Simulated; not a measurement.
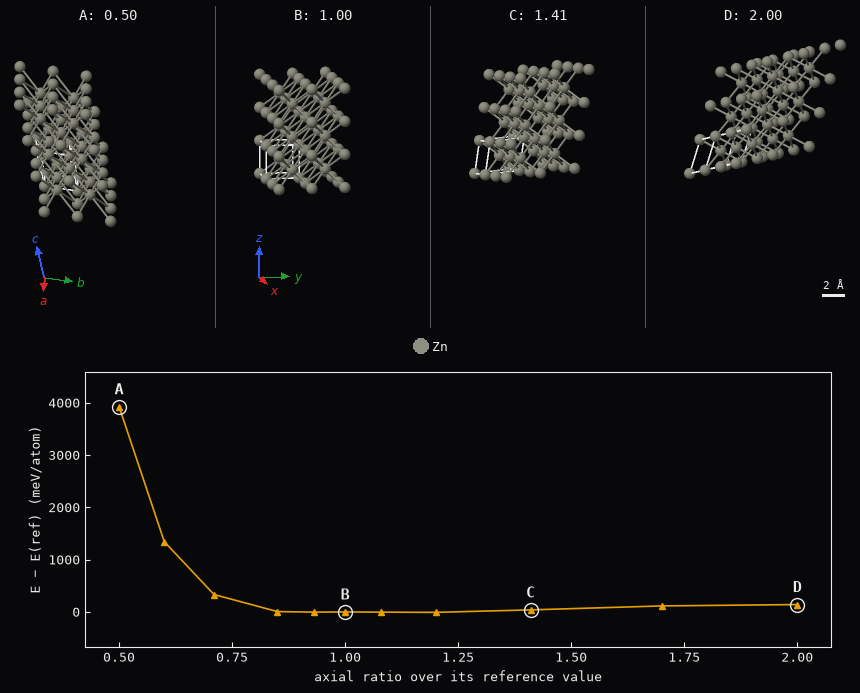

A scan of solid Zn (Im-3m): the ratio of the cell's length along [111] to its lengths across, counted as 1 for the reference, is changed at fixed volume (a trigonal path), with the atoms kept at their fractional coordinates. x, y and z are the Cartesian axes of the input. The lettered frames are marked on the plot. The picture is a ball-and-stick view of the conventional cell (2 times the calculation's cell), repeated 3 × 2 × 3 with one cell outlined, seen slightly off an axis. Lengths and directions refer to the drawn axes.

Theory: DFT LDA, scalar-relativistic, plane waves, PAW. Set-up: plane-wave cutoff 420 eV; k-point mesh 24 × 24 × 24; occupations gaussian; smearing width 0.15 eV; no spin polarisation. Energies (free energies at the smearing named) are counted from the cell as listed in its source, which wasn't relaxed.

### Describe the profile.

The lowest computed point lies at the relative ratio 1.20 (−8 meV/atom). Further local minima among the points: 0.93 (−3 meV/atom). At the ends of the scan the energy is 3926 meV/atom (0.50) and 141 meV/atom (2.00). The unrelaxed reference is under a pressure of −8.3 GPa. The distortion takes the space group from Im-3m to R-3m, except for Pm-3m at 2.00. At the relative ratio 2.00 the cell of the drawing goes a 3.138 → 3.522 Å, b 3.138 → 3.522 Å, c 3.138 → 3.522 Å, α 90.0° → 60.0°, β 90.0° → 60.0°, γ 90.0° → 60.0°.

The computed points:

```csv
axial ratio over its reference value,E − E(ref) (meV/atom)
0.50,3926
0.60,1344
0.71,333
0.85,7
0.93,−3
1.00,0
1.08,−4
1.20,−8
1.41,40
1.70,115
2.00,141
```

Timing: 11 of the runs behind this (LDA single point) took 1.7 to 6.5 s of wall time each (median 5.4 s), on one thread (processor not recorded). The program was a development build.
